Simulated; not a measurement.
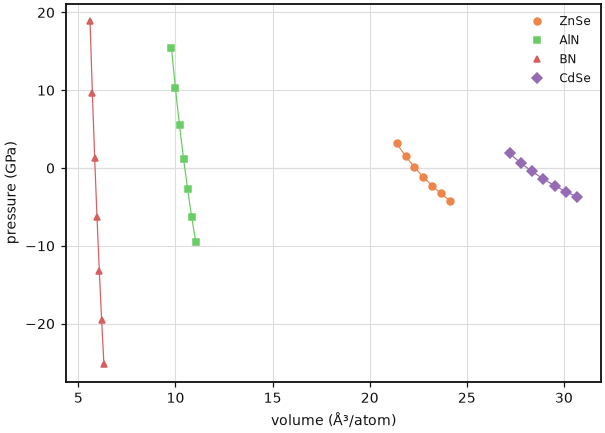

How it was computed, with an electronic-structure code: all-electron LAPW DFT, no spin polarisation; energies at scaled volumes of the given cell, shape and fractions fixed, counted from the fit's minimum, third-order Birch-Murnaghan fit. Level: PBEsol.

occupations Fermi–Dirac; smearing width 0.05 eV; potentials all electron LAPW, scalar relativistic.

Caption: Pressure against volume, with one curve for each compound, for AlN, BN, CdSe and ZnSe (all in space group F-43m (No. 216)).

Settings that differ: ZnSe: k mesh 8×8×8; AlN: k mesh 10×10×10; BN: k mesh 13×13×13; CdSe: k mesh 8×8×8.

The fitted equilibrium volumes, smallest first, are BN 5.860, AlN 10.479, ZnSe 22.353, CdSe 28.126 Å³/atom. The fitted bulk moduli, smallest first, are CdSe 52.1, ZnSe 65.1, AlN 200.3, BN 385.8 GPa. For ZnSe, the pressure falls from 3.17 GPa at volume 21.39 Å³/atom to −4.17 GPa at 24.12 Å³/atom, and changes sign near 22.36 Å³/atom. For AlN, the pressure falls from 15.49 GPa at volume 9.79 Å³/atom to −9.46 GPa at 11.04 Å³/atom, and changes sign near 10.48 Å³/atom. For BN, the pressure falls from 18.87 GPa at volume 5.6017 Å³/atom to −25.23 GPa at 6.3168 Å³/atom, and changes sign near 5.86 Å³/atom.

Timing: 4 timed runs behind this (PBEsol equation of state; inputs of 2 atoms) needed 69 s to 3.6 min of wall time each, on one thread of various Arm Neoverse processors. The hosts were shared with other jobs. The program was a development build.
